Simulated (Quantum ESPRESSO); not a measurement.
## A series of single points on Ni

System: Ni (Im-3m, 1 atom in the cell).
Method: Kohn-Sham DFT of a periodic cell, PBEsol, GBRV 1.5 PBEsol, spin-polarised (Quantum ESPRESSO 7.5).

The 7 runs differ only in the geometry, by an even scaling of the cell at fixed fractional positions. The structure derives from a Materials Project entry.

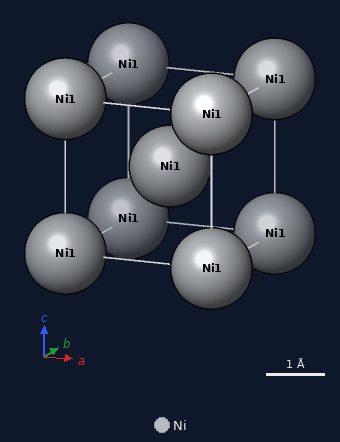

Figure 1. The structure of run 4 (spheres-only view of the cell 2 times as large as that of the calculation, set on its symmetry axes, seen slightly off an axis; atoms are numbered from 1 in the order of the input). An atom can appear more than once, as a periodic image.

## Input file of run 4
```
&CONTROL
  calculation = 'scf'
  prefix = 'pwscf'
  outdir = './tmp'
  pseudo_dir = './pseudo'
  tprnfor = .true.
  tstress = .true.
  disk_io = 'low'
/
&SYSTEM
  ibrav = 0
  nat = 1
  ntyp = 1
  ecutwfc = 45
  ecutrho = 360
  nbnd = 18
  occupations = 'smearing'
  smearing = 'fd'
  degauss = 0.00367493
  nspin = 2
  starting_magnetization(1) = 0.0556
/
&ELECTRONS
  conv_thr = 2d-10
  electron_maxstep = 120
  mixing_beta = 0.3
/
ATOMIC_SPECIES
Ni    58.6934 ni_pbesol_v1.4.uspp.F.UPF
CELL_PARAMETERS angstrom
  -1.3837154700    1.3837154700    1.3837154700
   1.3837154700   -1.3837154700    1.3837154700
   1.3837154700    1.3837154700   -1.3837154700
ATOMIC_POSITIONS crystal
Ni     0.0000000000    0.0000000000    0.0000000000
K_POINTS automatic
13 13 13 0 0 0
```

## File pp_density.in of run 4
```
&INPUTPP
  prefix = 'pwscf'
  outdir = './tmp'
  filplot = 'density.dat'
  plot_num = 0
/
&PLOT
  nfile = 1
  filepp(1) = 'density.dat'
  iflag = 3
  output_format = 6
  fileout = 'density.cube'
/
```

## File pp_potential.in of run 4
```
&INPUTPP
  prefix = 'pwscf'
  outdir = './tmp'
  filplot = 'potential.dat'
  plot_num = 11
/
&PLOT
  nfile = 1
  filepp(1) = 'potential.dat'
  iflag = 3
  output_format = 6
  fileout = 'potential.cube'
/
```

## File pp_spin.in of run 4
```
&INPUTPP
  prefix = 'pwscf'
  outdir = './tmp'
  filplot = 'spin.dat'
  plot_num = 6
/
&PLOT
  nfile = 1
  filepp(1) = 'spin.dat'
  iflag = 3
  output_format = 6
  fileout = 'spin.cube'
/
```

Command:
```bash
OMP_NUM_THREADS=1 mpirun -n 2 pw.x -nk 2 -in pw.in > pw.out
OMP_NUM_THREADS=1 mpirun -n 1 pp.x -in pp_density.in > pp_density.out
OMP_NUM_THREADS=1 mpirun -n 1 pp.x -in pp_potential.in > pp_potential.out
OMP_NUM_THREADS=1 mpirun -n 1 pp.x -in pp_spin.in > pp_spin.out
```

Lattice vectors (Å) and fractional positions of run 4:
```
  -1.383715    1.383715    1.383715
   1.383715   -1.383715    1.383715
   1.383715    1.383715   -1.383715
Ni  0.000000  0.000000  0.000000
```

Run 6 has the same physical settings and fractional positions; its lattice vectors (Å) are:
```
  -1.401924    1.401924    1.401924
   1.401924   -1.401924    1.401924
   1.401924    1.401924   -1.401924
```

## Results, with one run withheld

```csv
run,volume per atom (Å³),"free energy per atom, from the lowest run given (meV)",pressure (GPa)
1,9.962,19.63,12.61
2,10.174,6.31,7.02
3,10.385,0.00,2.03
4,10.597,0.00,−2.46
5,10.809,5.58,−6.47
6,11.021,?,?
7,11.233,31.12,−13.21
```

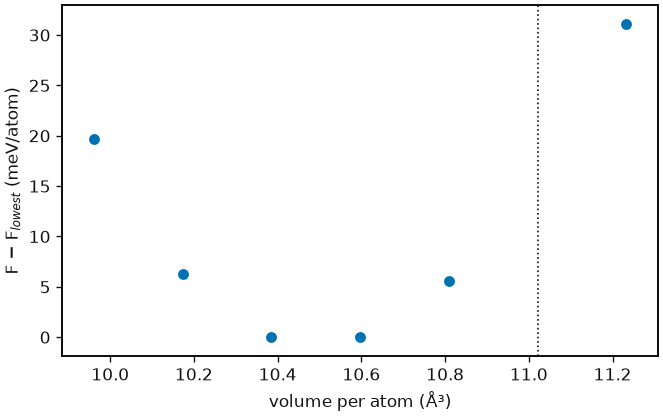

Figure 2. Free energy per atom of the runs given; the dotted line marks run 6.

Estimate the energy of run 6 from the others.

A cubic polynomial in V^(−2/3) (the Birch–Murnaghan form), fitted to the 6 runs given, misses them by at most 0.02 meV per atom. With x = V^(−2/3) − 0.20838 Å⁻², it reads F = −0.69933 − 217.7 x + 3.7441e+05 x² + 6.8992e+05 x³ (meV per atom). At run 6 it gives 16.13 meV per atom, and the run itself gives 16.14. The slope of the fit gives a pressure −dF/dV of −9.72 GPa there, and the run prints −10.02 GPa. The two needn't agree exactly: the fit is approximate, and the printed stress carries an error of its own. The fit has its minimum at 10.491 Å³ per atom, where V d²F/dV² gives 222 GPa: the bulk modulus at this level, since symmetry fixes the shape and the positions.

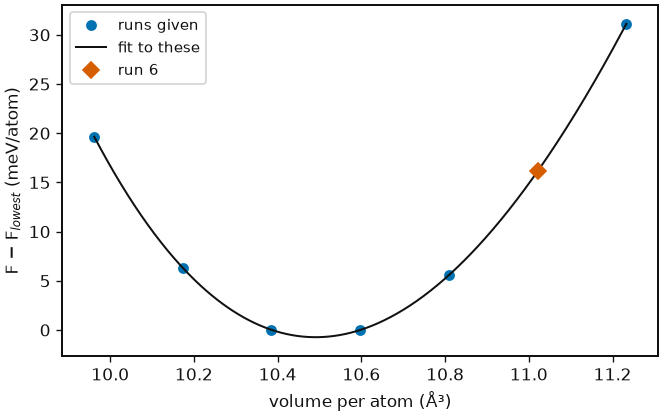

Figure 3. The fit and the withheld run.

## Some lines of the output (run 6)
```
[...]
     total energy              =    -343.07455402 Ry
     total energy              =    -343.07821085 Ry
     total energy              =    -343.07923377 Ry
     total energy              =    -343.07923182 Ry
     total energy              =    -343.07923506 Ry
     total energy              =    -343.07923513 Ry
     total energy              =    -343.07923521 Ry
     total energy              =    -343.07923522 Ry
     total energy              =    -343.07923523 Ry
     the Fermi energy is    17.2915 ev
!    total energy              =    -343.07923524 Ry
     The total energy is F=E-TS. E is the sum of the following terms:
     Computing stress (Cartesian axis) and pressure
          total   stress  (Ry/bohr**3)                   (kbar)     P=     -100.21
```

Time and hardware: 7 timed runs behind this (PBEsol single point) needed 7.8 to 10 s of wall time each (median 8.2 s), on 2 MPI ranks of Arm Neoverse V1. The hosts were shared with other jobs, which can slow a run.
